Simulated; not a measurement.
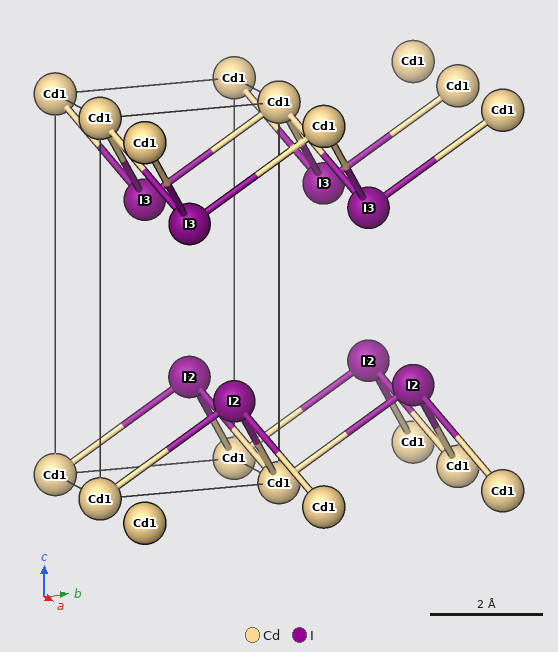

The starting point is a symmetric starting cell of CdI2. The picture is a ball-and-stick view of the cell of the calculation, repeated 2 × 2 × 1 with one cell outlined, seen slightly off an axis.

Computed with DFT PBEsol, scalar-relativistic, plane waves, PAW. Settings: plane-wave cutoff 420 eV; k-point mesh 9 × 9 × 4; occupations gaussian; smearing width 0.02 eV; no spin polarisation.

Now this is done to it. The cell is strained by +1.7 % along c and −1.3 % across it (volume −0.8 %) and the I atoms are displaced by 0.04 Å relative to the cell: I3 0.04 Å along +c. No relaxation follows. The starting cell wasn't computed here and needn't be at equilibrium, so the pressure needn't be due to the change alone.

Question: Predict the response.

Answer: Among the bonded contacts that change: Cd–I 2.988 → 2.958 Å. The space group stays P-3m1 (No. 164). The pressure is 0.6 GPa (not all of it need come from the change, since the unchanged cell can be under pressure at this level too). The principal stresses (compression positive) are 0.4 GPa along c and 0.6 GPa across it. The largest forces, 0.081 eV/Å, act on I2 and I3; on I2 it points along +c. The forces point straight back along the displacements (cosine −1.00).

The changed structure in the same view:

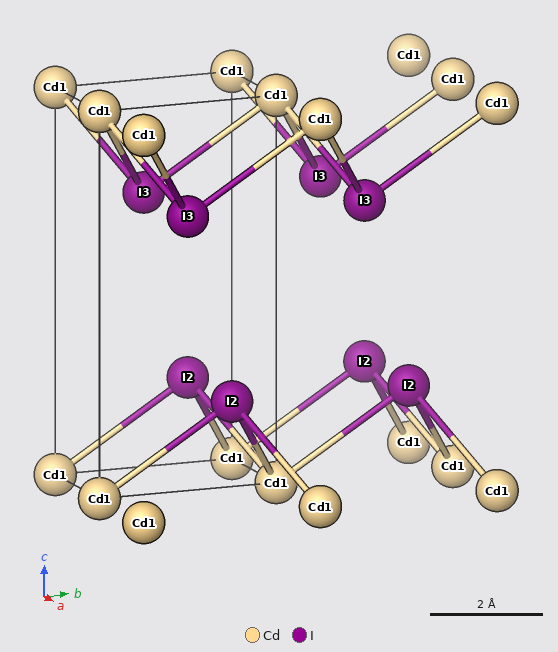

Timing: the PBEsol single point behind this (3 atoms in its input) took 13 s (wall time) on one thread (processor not recorded). Launch command: `dft run input.yaml --threads 1 --pin off --max-ram 1331MiB --backend cpu --events-out ev --progress --plain --runs-dir out`. The program was a development build.
